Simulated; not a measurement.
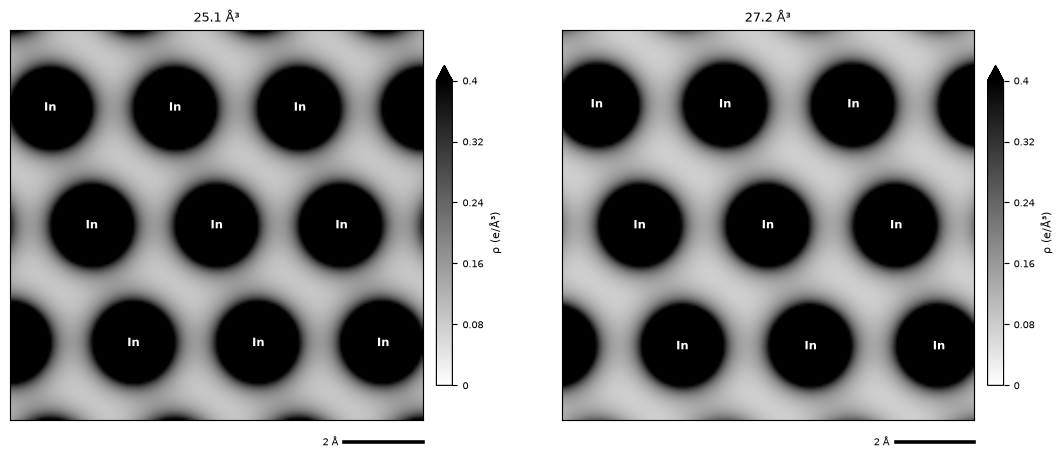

In. The valence pseudo-density of cells scaled evenly to different volumes (given per atom above each panel), on the (001) plane of each (indices in the axes of the cell below), at one length scale and on one colour scale.

A structure from a database of computed crystals, not necessarily the ambient phase.

Method: Kohn-Sham DFT of a periodic cell, r2SCAN, built-in PAW.

The density is the valence pseudo-density of a PAW calculation; it isn't the true density close to the nuclei.

The largest cell:

```xyz
1
Lattice="-1.8950 1.8950 1.8950 1.8950 -1.8950 1.8950 1.8950 1.8950 -1.8950" Properties=species:S:1:pos:R:3 pbc="T T T"
In    0.0000    0.0000    0.0000
```

| volume (Å³/atom) | In–In contact in the plane (Å) | ρ at its midpoint (e/Å³) | pressure (GPa) | 
| --- | --- | --- | --- |
| 25.08 | 3.194 | 0.157 | 2.6 | 
| 26.69 | 3.261 | ? | ? | 
| 27.22 | 3.282 | 0.139 | −0.9 | 

### Estimate the missing row, and compare with the calculation.

Over the known rows ln ρ falls by 1.38 per Å of In–In distance (the line through the two), which gives 0.143 e/Å³ at 3.261 Å; the calculation gives 0.143 e/Å³. For the pressure, a straight line in volume between the neighbouring rows gives 0.0 GPa; the calculation gives −0.2.

Time and hardware: 3 timed runs behind this (r2SCAN single point) took 1.5 to 1.6 s of wall time each, on 2 threads of Arm Neoverse V1. Launch command: `dft run input.yaml --threads 2 --pin off --max-ram 5632MiB --backend cpu --events-out ev --progress --plain --runs-dir out`. The hosts were shared, so the times are rough. The program was a development build.
